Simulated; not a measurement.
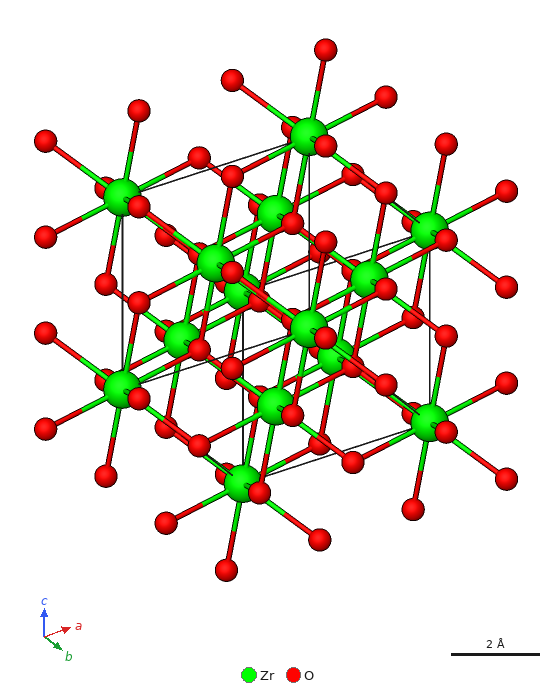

Reference structure: a symmetric starting cell of ZrO2. The picture is a ball-and-stick view of the conventional cell (4 times the calculation's cell), seen from a free direction. Lengths and directions refer to the drawn axes.

Level of theory: DFT PBE, scalar-relativistic, plane waves, PAW. Set-up: plane-wave cutoff 420 eV; k-point mesh 8 × 8 × 8; occupations gaussian; smearing width 0.02 eV; no spin polarisation.

Now this is done to it. All lengths are scaled by +0.9 % (volume +2.8 %), the atoms keeping their fractional coordinates. No relaxation follows. The starting cell wasn't computed here and needn't be at equilibrium, so the pressure needn't be due to the change alone.

Input file:
```yaml
crystal:
  lattice:
    - [0.0, 2.55829665, 2.55829665]
    - [2.55829665, 0.0, 2.55829665]
    - [2.55829665, 2.55829665, 0.0]
  atoms:
    - { symbol: Zr, position: [0.0, 0.0, 0.0] }
    - { symbol: O, position: [0.25, 0.25, 0.25] }
    - { symbol: O, position: [0.75, 0.75, 0.75] }
basis:
  ecutwfc: 420
kpoints:
  mp_grid: { grid: [8, 8, 8] }
hamiltonian:
  xc: pbe
scf:
  occupations: { method: gaussian, width: 0.02 }
output:
  forces: true
  stress: true
  eigenvalues: true
```

Command:
```bash
dft run input.yaml --threads 1 --pin off --max-ram 1331MiB --backend cpu --events-out ev --progress --plain --runs-dir out
```

### What is the effect?

The pressure is −0.1 GPa (not all of it need come from the change, since the unchanged cell can be under pressure at this level too). All forces vanish by symmetry. Near-neighbour distances before and after: O–Zr 2.195 → 2.216 Å. The space group stays Fm-3m (No. 225).

The PBE single point behind this (3 atoms in its input) took 2.6 s of wall time on one thread (processor not recorded). The program was a development build.
